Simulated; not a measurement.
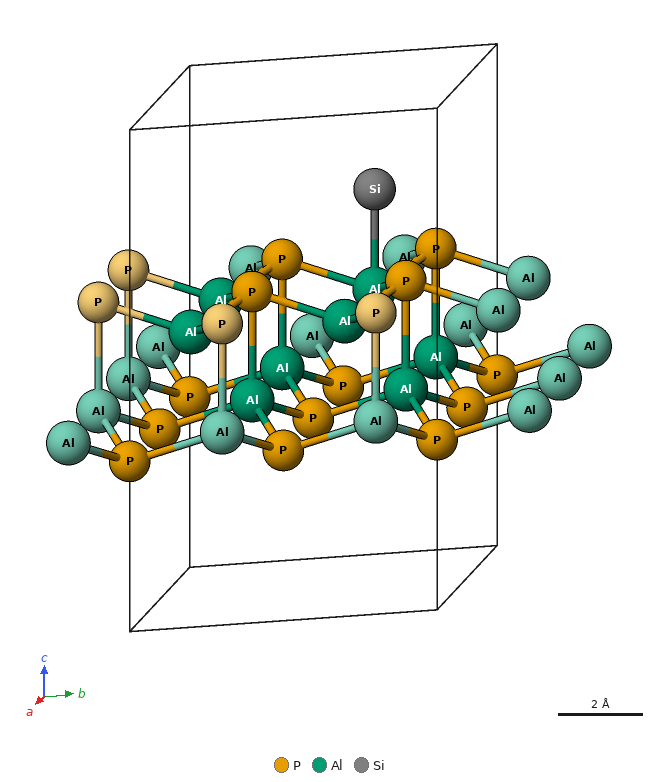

Fig. 1: The starting structure (ball-and-stick view of the cell of the calculation, with the vacuum cut short, seen slightly off an axis; neighbours outside the cell are drawn fainter). An atom can appear more than once, as a periodic image.

Run report: Al$_{8}$SiP$_{8}$, geometry relaxation (part 1 of 2)

System: Al$_{8}$SiP$_{8}$ (slab, 17 atoms in the cell).
Method: DFT PBE, scalar-relativistic, plane waves, PAW, PAW set soft_1, spin-polarised.

The structure derives from an entry of the Crystallography Open Database. The input holds or restrains some coordinates. Forces given for the steps count only the free coordinates.

Input:
```yaml
crystal:
  lattice:
    - [7.7873963367, 0.0, 0.0]
    - [-3.8936981683, 6.7440830569, 0.0]
    - [0.0, 0.0, 18.940711051]
  atoms:
    - { symbol: P, position: [0.0, 0.0, 0.2111853134] }
    - { symbol: P, position: [0.0, 0.5, 0.2111853134] }
    - { symbol: P, position: [0.5, 0.0, 0.2111853134] }
    - { symbol: P, position: [0.5, 0.5, 0.2111853134] }
    - { symbol: Al, position: [0.1666666667, 0.3333333333, 0.2531477195] }
    - { symbol: Al, position: [0.1666666667, 0.8333333333, 0.2531477195] }
    - { symbol: Al, position: [0.6666666667, 0.3333333333, 0.2531477195] }
    - { symbol: Al, position: [0.6666666667, 0.8333333333, 0.2531477195] }
    - { symbol: P, position: [0.1666666667, 0.3333333333, 0.3928422239] }
    - { symbol: P, position: [0.1666666667, 0.8333333333, 0.3928422239] }
    - { symbol: P, position: [0.6666666667, 0.3333333333, 0.3928422239] }
    - { symbol: P, position: [0.6666666667, 0.8333333333, 0.3928422239] }
    - { symbol: Al, position: [0.3333333333, 0.1666666667, 0.3592872424] }
    - { symbol: Al, position: [0.3333333333, 0.6666666667, 0.3592872424] }
    - { symbol: Al, position: [0.8333333333, 0.1666666667, 0.3592872424] }
    - { symbol: Al, position: [0.8333333333, 0.6666666667, 0.3592872424] }
    - { symbol: Si, position: [0.3333333333, 0.6666666667, 0.4876762438], spin: 2.0 }
basis:
  ecutwfc: 420
kpoints:
  mp_grid: { grid: [6, 6, 1] }
hamiltonian:
  xc: pbe
  pseudopotentials: { kind: paw, paw: { folder: soft_1 } }
scf:
  occupations: { method: gaussian, width: 0.05 }
output:
  forces: true
  eigenvalues: true
  populations: true
  write_density: true
  write_potential: true
  elf: true
  volumetric_format: npy
magnetization:
  spin_polarized: true
relax:
  adjacent_minimum: "off"
  f_tol: 0.025
  max_steps: 16
  constraints:
    - { sites: [0, 1, 2, 3, 4, 5, 6, 7, 8, 9, 10, 11, 12, 13, 14, 15] }
    - { sites: [16], fix: xy }
efield:
  axis: 3
  dipole_correction: true
  ramp_width: 0.04
```

Hardware: 1 thread of Intel Xeon @ 2.50GHz (Skylake/Cascade Lake), 32 GiB of memory available, shared host.

Command:
```bash
dft run input.yaml --threads 1 --pin off --max-ram 3072MiB --backend cpu --events-out ev --progress --plain --runs-dir out
```

Log:
```
Engine: dft, x86_64-unknown-linux-gnu
Pseudopotentials: kind: paw
Pseudopotential: P, paw, valence charge 5, recommended cutoff 420 eV (normal), [file]
Pseudopotential: Al, paw, valence charge 3, recommended cutoff 420 eV (normal), [file]
Pseudopotential: Si, paw, valence charge 4, recommended cutoff 420 eV (normal), [file]
Functional definition: PBE
  parameter kappa = 0.804
  parameter beta = 0.06672455060314922
  exchange = pbe_x(kappa = kappa, mu = beta*pi^2/3)
  correlation = pbe_c(beta = beta)
Crystal: 17 atoms, lattice volume = 994.744 Å³
Basis set: ecut = 420 eV, 19305 PW (Γ), exchange–correlation on 108×108×256 points (8 copies of the dense FFT grid, shifted against one another)
Bands: 52, of which v1, the nominal top of the filled ones, is band 34 counted from 1 (33 counted from 0)
Symmetry: 6 space group operations
k-points: 7 of 36 (time reversal used)
Non-local potential: P, projectors of the file, l = 0: 2, l = 1: 2, l = 2: 1
Non-local potential: Al, projectors of the file, l = 0: 2, l = 1: 2, l = 2: 1
Non-local potential: Si, projectors of the file, l = 0: 2, l = 1: 2, l = 2: 1
PAW form: soft (Blöchl's): semilocal exchange-correlation on the pseudo side does not see the compensation charge
PAW one-centre angular grid: P, 110 points (default); XC on 64 Gauss nodes
PAW one-centre angular grid: Al, 110 points (default); XC on 64 Gauss nodes
PAW one-centre angular grid: Si, 110 points (default); XC on 64 Gauss nodes
Initial density: superposition of atomic densities (neutral atoms: chi_scale 0, normalization atom)
Starting moments: Σ|m| = 2 μB on 1 of 17 sites
Initial wavefunctions: pseudopotential atomic-orbital guess
Functional: x = pbe(κ = 0.804, μ = 0.2195149727645171), c = pbe(β = 0.06672455060314922)
SCF iter   1: F=—  HF=-10984.860716 eV  |F-HF|=—  |Δ(HF+E_count)|=         —  Δρ=1.46e-2 (↑1.46e-2 ↓1.27e-2)  dr2=1.79e1  dr2_m=1.97e-1  M=1.001 μB ∫|m|=1.083 μB  β_m=0.30  ethr=3.10e-3  p=0.000 e·Å  D=6.75e-9 V/Å  ΔV_dip=-0.00 eV  dr2_dipole=3.34e0  V_vac-E_F(+/−)=5.93/5.93 eV  ⟨swp⟩=9.1  Hψ=4367  notcnv=0  defer=45
efield: sawtooth ramp at fractional position 0.8294 (placed from the atoms, in the widest stretch of the axis that holds none; the zero of the levels goes with the place), width 0.0400; the density the first Hamiltonian is built on has a dipole p = 0.000 e·Å; the dipole correction subtracts the counter field D = 6.75e-9 V/Å, which shifts the + side's vacuum level by -0.00 eV against the − side's; the planar-averaged density in the ramp window peaks in size at 2.1e-8 e/Å³
preconditioner: auto → Resta (q_TF=auto, 1.745 Å⁻¹)  ε∞=2.5  [insulator: Δε(μ)=0.103 eV  Ē_g=8.062 eV  σ=0.050 eV  W_gap=0.50  n_scr=82 (ndim 8)  ℏωp=9.7 eV  f_vac=0.547  D(μ)=4.81/eV (n_scr^D=10)  ε∞_Penn≈2.5  vacuum switching on, ρ_ref=4.7e-3 e/Å³]
spin=Collinear: Resta preconditioning applied to the charge; magnetization (m = ρ↑ − ρ↓) channel mixes plain (no charge-response kernel on spin).
SCF iter   2: F=—  HF=-10982.802435 eV  |F-HF|=—  |Δ(HF+E_count)|=    2.06e0  Δρ=9.31e-3 (↑8.77e-3 ↓9.31e-3)  dr2=1.16e1  dr2_m=2.87e-2  M=1.712 μB ∫|m|=1.772 μB  β_m=0.30  ethr=3.10e-3  p=0.826 e·Å  D=1.50e-1 V/Å  ΔV_dip=-2.85 eV  dr2_dipole=3.51e0  V_vac-E_F(+/−)=4.34/7.19 eV  ⟨swp⟩=4.1  Hψ=1504  notcnv=0  defer=152  κ⁻¹=1.0e0(r=1)
preconditioner: auto → LDOS  [metal: Δε(μ)=0.039 eV  Ē_g=7.750 eV  σ=0.050 eV  W_gap=0.38  n_scr=82 (ndim 8)  ℏωp=9.7 eV  f_vac=0.550  D(μ)=8.36/eV (n_scr^D=36)]
spin=Collinear: LDOS preconditioning applied to the charge; magnetization (m = ρ↑ − ρ↓) channel mixes plain (no charge-response kernel on spin).
SCF iter   3: F=—  HF=-10981.868852 eV  |F-HF|=—  |Δ(HF+E_count)|=   9.34e-1  Δρ=7.20e-3 (↑7.20e-3 ↓6.73e-3)  dr2=2.54e0  dr2_m=5.30e-2  M=1.266 μB ∫|m|=1.315 μB  β_m=0.30  ethr=3.10e-3  p=0.366 e·Å  D=6.66e-2 V/Å  ΔV_dip=-1.26 eV  dr2_dipole=9.08e-3  V_vac-E_F(+/−)=4.80/6.06 eV  ⟨swp⟩=3.0  Hψ=998  notcnv=0  defer=156  κ⁻¹=1.3e-2(r=2)
SCF iter   4: F=—  HF=-10981.303865 eV  |F-HF|=—  |Δ(HF+E_count)|=   5.65e-1  Δρ=2.90e-3 (↑2.60e-3 ↓2.90e-3)  dr2=4.88e-1  dr2_m=2.34e-2  M=1.353 μB ∫|m|=1.400 μB  β_m=0.30  ethr=3.10e-3  p=0.373 e·Å  D=6.79e-2 V/Å  ΔV_dip=-1.29 eV  dr2_dipole=5.32e-2  V_vac-E_F(+/−)=4.33/5.62 eV  ⟨swp⟩=2.9  Hψ=1157  notcnv=0  defer=156  κ⁻¹=8.9e-4(r=3)
SCF iter   5: F=—  HF=-10981.294421 eV  |F-HF|=—  |Δ(HF+E_count)|=   9.44e-3  Δρ=2.23e-3 (↑2.23e-3 ↓1.45e-3)  dr2=1.94e-1  dr2_m=2.11e-2  M=1.209 μB ∫|m|=1.264 μB  β_m=0.30  ethr=7.18e-4  p=0.292 e·Å  D=5.32e-2 V/Å  ΔV_dip=-1.01 eV  dr2_dipole=5.98e-2  V_vac-E_F(+/−)=4.39/5.40 eV  ⟨swp⟩=2.4  Hψ=932  notcnv=0  defer=158  κ⁻¹=4.8e-4(r=4)
SCF iter   6: F=—  HF=-10981.296500 eV  |F-HF|=—  |Δ(HF+E_count)|=   2.08e-3  Δρ=1.35e-3 (↑1.35e-3 ↓1.11e-3)  dr2=1.55e-2  dr2_m=1.18e-2  M=1.194 μB ∫|m|=1.246 μB  β_m=0.30  ethr=2.85e-4  p=0.359 e·Å  D=6.53e-2 V/Å  ΔV_dip=-1.24 eV  dr2_dipole=2.73e-4  V_vac-E_F(+/−)=4.21/5.45 eV  ⟨swp⟩=3.2  Hψ=983  notcnv=0  defer=158  κ⁻¹=4.4e-5(r=5)
SCF iter   7: F=—  HF=-10981.313458 eV  |F-HF|=—  |Δ(HF+E_count)|=   1.70e-2  Δρ=1.16e-3 (↑1.16e-3 ↓8.20e-4)  dr2=2.12e-2  dr2_m=8.38e-3  M=1.135 μB ∫|m|=1.190 μB  β_m=0.30  ethr=2.28e-5  p=0.355 e·Å  D=6.47e-2 V/Å  ΔV_dip=-1.22 eV  dr2_dipole=8.31e-3  V_vac-E_F(+/−)=4.19/5.42 eV  ⟨swp⟩=2.1  Hψ=1176  notcnv=0  defer=158  κ⁻¹=1.3e-5(r=6)
SCF iter   8: F=—  HF=-10981.321702 eV  |F-HF|=—  |Δ(HF+E_count)|=   8.24e-3  Δρ=8.01e-4 (↑8.01e-4 ↓7.71e-4)  dr2=1.40e-3  dr2_m=5.43e-3  M=1.100 μB ∫|m|=1.152 μB  β_m=0.30  ethr=2.28e-5  p=0.383 e·Å  D=6.96e-2 V/Å  ΔV_dip=-1.32 eV  dr2_dipole=1.47e-5  V_vac-E_F(+/−)=4.13/5.45 eV  ⟨swp⟩=2.0  Hψ=828  notcnv=0  defer=158  κ⁻¹=2.5e-6(r=7)
SCF iter   9: F=—  HF=-10981.328593 eV  |F-HF|=—  |Δ(HF+E_count)|=   6.89e-3  Δρ=6.94e-4 (↑6.94e-4 ↓6.19e-4)  dr2=7.43e-4  dr2_m=3.89e-3  M=1.058 μB ∫|m|=1.112 μB  β_m=1.20  ethr=2.06e-6  p=0.382 e·Å  D=6.94e-2 V/Å  ΔV_dip=-1.32 eV  dr2_dipole=1.50e-4  V_vac-E_F(+/−)=4.13/5.45 eV  ⟨swp⟩=2.2  Hψ=1125  notcnv=0  defer=158
Mixer restart at iter 9: flushing history
spin-set hold released at iteration 9 (site moments contracting): the magnetisation degrees of freedom join the quasi-Newton model from the next iteration; the mixer history was flushed
SCF iter  10: F=—  HF=-10981.344808 eV  |F-HF|=—  |Δ(HF+E_count)|=   1.62e-2  Δρ=3.78e-4 (↑3.78e-4 ↓3.19e-4)  dr2=2.06e-3  dr2_m=8.73e-4  M=0.898 μB ∫|m|=0.955 μB  β_m=0.43  ethr=1.09e-6  p=0.382 e·Å  D=6.94e-2 V/Å  ΔV_dip=-1.32 eV  dr2_dipole=8.32e-5  V_vac-E_F(+/−)=4.13/5.44 eV  ⟨swp⟩=3.2  Hψ=1477  notcnv=0  defer=158
density mixer auto → msr1: a metal under ldos (density of states about μ 0.58 of a free-electron gas's, 82 screened modes)
SCF iter  11: F=—  HF=-10981.345647 eV  |F-HF|=—  |Δ(HF+E_count)|=   8.38e-4  Δρ=2.92e-4 (↑2.92e-4 ↓2.80e-4)  dr2=1.15e-3  dr2_m=6.07e-4  M=0.879 μB ∫|m|=0.933 μB  β_m=0.72  ethr=1.09e-6  p=0.381 e·Å  D=6.94e-2 V/Å  ΔV_dip=-1.31 eV  dr2_dipole=1.28e-9  V_vac-E_F(+/−)=4.14/5.45 eV  ⟨swp⟩=2.0  Hψ=1080  notcnv=0  defer=158
SCF iter  12: F=—  HF=-10981.348115 eV  |F-HF|=—  |Δ(HF+E_count)|=   2.47e-3  Δρ=1.16e-4 (↑7.73e-5 ↓1.16e-4)  dr2=7.01e-4  dr2_m=3.81e-5  M=0.839 μB ∫|m|=0.889 μB  β_m=0.86  ethr=1.09e-6  p=0.378 e·Å  D=6.88e-2 V/Å  ΔV_dip=-1.30 eV  dr2_dipole=9.98e-5  V_vac-E_F(+/−)=4.16/5.46 eV  ⟨swp⟩=2.9  Hψ=1209  notcnv=0  defer=158
SCF iter  13: F=—  HF=-10981.348258 eV  |F-HF|=—  |Δ(HF+E_count)|=   1.44e-4  Δρ=6.97e-5 (↑5.80e-5 ↓6.97e-5)  dr2=3.09e-4  dr2_m=1.72e-5  M=0.840 μB ∫|m|=0.890 μB  β_m=0.76  ethr=1.03e-6  p=0.377 e·Å  D=6.85e-2 V/Å  ΔV_dip=-1.30 eV  dr2_dipole=3.33e-5  V_vac-E_F(+/−)=4.16/5.46 eV  ⟨swp⟩=2.4  Hψ=996  notcnv=0  defer=158
SCF iter  14: F=—  HF=-10981.348276 eV  |F-HF|=—  |Δ(HF+E_count)|=   1.79e-5  Δρ=3.65e-5 (↑3.65e-5 ↓3.50e-5)  dr2=3.98e-5  dr2_m=7.02e-6  M=0.839 μB ∫|m|=0.889 μB  β_m=0.73  ethr=4.54e-7  p=0.375 e·Å  D=6.82e-2 V/Å  ΔV_dip=-1.29 eV  dr2_dipole=8.91e-8  V_vac-E_F(+/−)=4.17/5.46 eV  ⟨swp⟩=2.0  Hψ=922  notcnv=0  defer=158
SCF iter  15: F=—  HF=-10981.348287 eV  |F-HF|=—  |Δ(HF+E_count)|=   1.10e-5  Δρ=1.54e-5 (↑1.54e-5 ↓1.42e-5)  dr2=8.24e-6  dr2_m=1.22e-6  M=0.837 μB ∫|m|=0.888 μB  β_m=0.85  ethr=2.30e-8  p=0.374 e·Å  D=6.81e-2 V/Å  ΔV_dip=-1.29 eV  dr2_dipole=5.93e-8  V_vac-E_F(+/−)=4.17/5.46 eV  ⟨swp⟩=29.6  Hψ=9807  notcnv=0
SCF iter  16: F=—  HF=-10981.348289 eV  |F-HF|=—  |Δ(HF+E_count)|=   1.56e-6  Δρ=5.71e-6 (↑5.71e-6 ↓4.97e-6)  dr2=2.43e-6  dr2_m=1.51e-7  M=0.837 μB ∫|m|=0.888 μB  β_m=0.79  ethr=1.21e-8  p=0.375 e·Å  D=6.81e-2 V/Å  ΔV_dip=-1.29 eV  dr2_dipole=2.86e-7  V_vac-E_F(+/−)=4.17/5.46 eV  ⟨swp⟩=15.6  Hψ=6535  notcnv=0
SCF iter  17: F=—  HF=-10981.348289 eV  |F-HF|=—  |Δ(HF+E_count)|=   2.67e-7  Δρ=2.54e-6 (↑2.28e-6 ↓2.54e-6)  dr2=1.06e-7  dr2_m=4.27e-8  M=0.837 μB ∫|m|=0.888 μB  β_m=0.90  ethr=3.58e-9  p=0.375 e·Å  D=6.81e-2 V/Å  ΔV_dip=-1.29 eV  dr2_dipole=1.08e-8  V_vac-E_F(+/−)=4.17/5.46 eV  ⟨swp⟩=14.0  Hψ=5865  notcnv=0
SCF iter  18: F=-10981.348289 eV  HF=-10981.348289 eV  |F-HF|=1.64e-8  |Δ(HF+E_count)|=   2.43e-7  Δρ=7.49e-7 (↑7.49e-7 ↓7.21e-7)  dr2=2.57e-8  dr2_m=2.43e-9  M=0.837 μB ∫|m|=0.888 μB  ethr=1.55e-10  p=0.375 e·Å  D=6.82e-2 V/Å  ΔV_dip=-1.29 eV  dr2_dipole=3.70e-10  V_vac-E_F(+/−)=4.17/5.46 eV  ⟨swp⟩=13.4  Hψ=5900  notcnv=0
SCF 1 converged in 18 iterations: F = -10981.348289 eV  dr2 = 2.57e-8
  greatest PAW one-centre occupation: 0.801 electrons in one spin orbital (limit 2), on the P atom at site 0 (counted from 0), in its partial waves of l = 0
relax step   1: F+E_penalty+E_count = -10981.34828935 eV  Δ(F+E_penalty+E_count) = +0.000e0 eV  max|allowed force component| = 5.666e-3 eV/Å  Δτ_max = 0.0000 Å  (18 SCF iters, dr2 threshold 1.56e-5 eV, accepted)
Initial density: handed on by an earlier stage of this run
Starting moments: Σ|m| = 2 μB on 1 of 17 sites; this step starts from the density that it was given
Initial wavefunctions: those handed on with the density
iter 1 solved again at ethr=3.77e-11 eV; its pass at ethr=3.10e-3 eV (dr2=2.56e-8 eV) is discarded
SCF iter   1: F=—  HF=-10981.348289 eV  |F-HF|=—  |Δ(HF+E_count)|=         —  Δρ=7.49e-7 (↑7.49e-7 ↓7.21e-7)  dr2=2.57e-8  dr2_m=2.43e-9  M=0.837 μB ∫|m|=0.888 μB  β_m=1.20  ethr=3.77e-11  p=0.375 e·Å  D=6.82e-2 V/Å  ΔV_dip=-1.29 eV  dr2_dipole=3.71e-10  V_vac-E_F(+/−)=4.17/5.46 eV  ⟨swp⟩=1.0  Hψ=1792  notcnv=0
efield: sawtooth ramp at fractional position 0.8294 (handed on by an earlier solve), width 0.0400; the density the first Hamiltonian is built on has a dipole p = 0.375 e·Å; the dipole correction subtracts the counter field D = 6.82e-2 V/Å, which shifts the + side's vacuum level by -1.29 eV against the − side's; the planar-averaged density in the ramp window peaks in size at 3.1e-7 e/Å³
preconditioner: auto → Resta (q_TF=auto, 1.745 Å⁻¹)  ε∞=2.6  [insulator: Δε(μ)=0.057 eV  Ē_g=7.618 eV  σ=0.050 eV  W_gap=0.55  n_scr=82 (ndim 8)  ℏωp=9.7 eV  f_vac=0.566  D(μ)=6.50/eV (n_scr^D=24)  ε∞_Penn≈2.6  vacuum switching on, ρ_ref=4.2e-3 e/Å³]
spin=Collinear: Resta preconditioning applied to the charge; magnetization (m = ρ↑ − ρ↓) channel mixes plain (no charge-response kernel on spin).
iter 2 did not close the SCF: its close was put off for a magnetic moment that had not settled (scf_convergence_deferred on its scf_iter line)
SCF iter   2: F=-10981.348289 eV  HF=-10981.348289 eV  |F-HF|=9.62e-9  |Δ(HF+E_count)|=   1.76e-8  Δρ=3.78e-7 (↑3.33e-7 ↓3.78e-7)  dr2=8.77e-9  dr2_m=3.56e-10  M=0.837 μB ∫|m|=0.888 μB  β_m=1.20  ethr=3.77e-11  p=0.375 e·Å  D=6.82e-2 V/Å  ΔV_dip=-1.29 eV  dr2_dipole=1.15e-9  V_vac-E_F(+/−)=4.17/5.46 eV  ⟨swp⟩=9.2  Hψ=4422  notcnv=0  κ⁻¹=1.0e0(r=1)
density mixer auto → broyden: gapped, with many states about μ (density of states about μ 0.58 of a free-electron gas's, 82 screened modes)
SCF iter   3: F=-10981.348289 eV  HF=-10981.348289 eV  |F-HF|=3.05e-9  |Δ(HF+E_count)|=   8.61e-9  Δρ=2.30e-7 (↑2.30e-7 ↓1.99e-7)  dr2=5.05e-9  dr2_m=3.65e-11  M=0.837 μB ∫|m|=0.888 μB  ethr=1.29e-11  p=0.375 e·Å  D=6.82e-2 V/Å  ΔV_dip=-1.29 eV  dr2_dipole=5.43e-10  V_vac-E_F(+/−)=4.17/5.46 eV  ⟨swp⟩=7.7  Hψ=4430  notcnv=0
SCF 2 converged in 3 iterations: F = -10981.348289 eV  dr2 = 5.05e-9
relax step   2: F+E_penalty+E_count = -10981.34828936 eV  Δ(F+E_penalty+E_count) = -1.293e-8 eV  max|allowed force component| = 5.674e-3 eV/Å  Δτ_max = 0.0000 Å  (3 SCF iters, accepted)
```

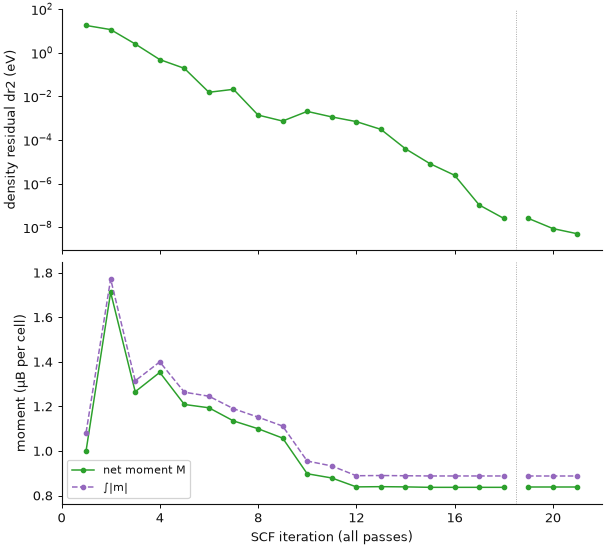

Fig. 2: Convergence of the self-consistent field: density residual dr2 and magnetic moment against the SCF iteration. The dotted lines part the SCF passes of the relaxation: geometry steps, rejected trials and re-solves on a re-selected basis. The passes take 18 and 3 iterations. The net moment goes from 1.0 to 0.8 μB per cell, with excursions between 0.8 and 1.7 on the way.
